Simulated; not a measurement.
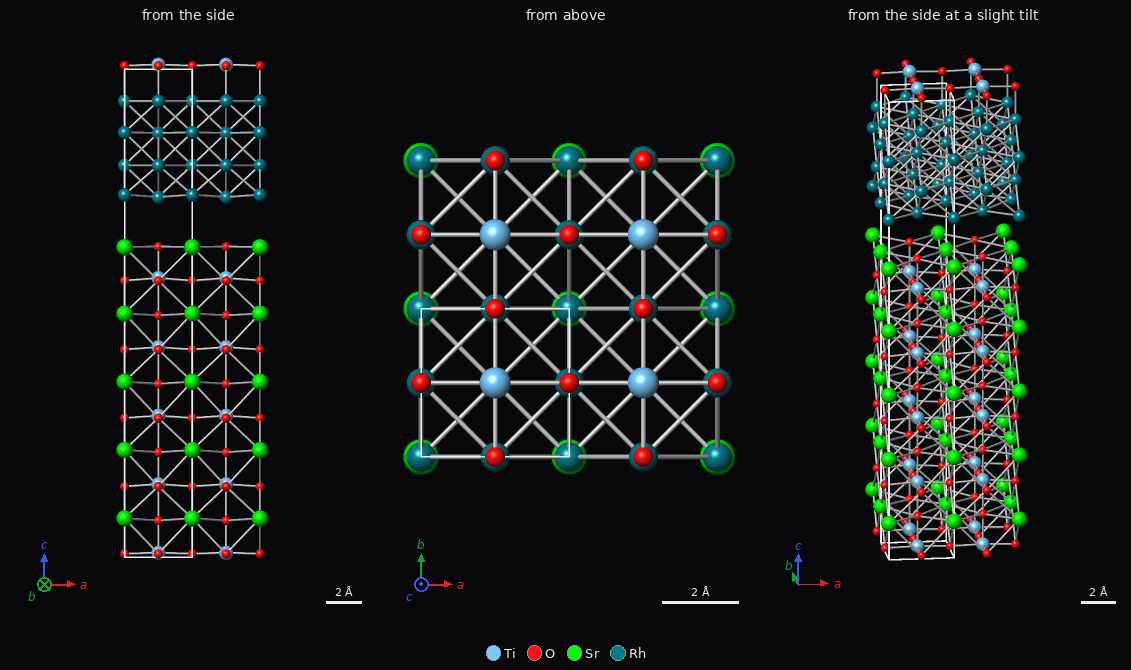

A ball-and-stick picture of a periodic stack of two materials, seen from the side, from above and from the side at a slight tilt; the box is the simulation cell in a reduced setting, and 2×2 cells are drawn in the plane (a layer on the cell's face shows at both ends).

### Describe the two parts of the stack.

SrTiO3 (1 0 0) (Pm-3m, 25 atoms) and Rh (1 0 0) (Fm-3m, 8 atoms).

### Give the in-plane cell and the period of the stack.

The in-plane vectors are 3.94 and 3.94 Å long, those of SrTiO3, to which Rh is strained; the stack repeats after 28.4 Å.

The atoms and the stacking vector were relaxed with the program, DFT PBE, scalar-relativistic, plane waves, PAW, the in-plane cell held. The two parents, named as they started, are listed structures, not always the stable forms, and thin layers can change their stacking on relaxation.

The PBE cell relaxation behind this (33 atoms in its input) needed 34 min of wall time on 8 threads of AMD EPYC (Zen 3), with a peak memory of 4 GiB. The host was shared, so the time is rough. The program was a development build.
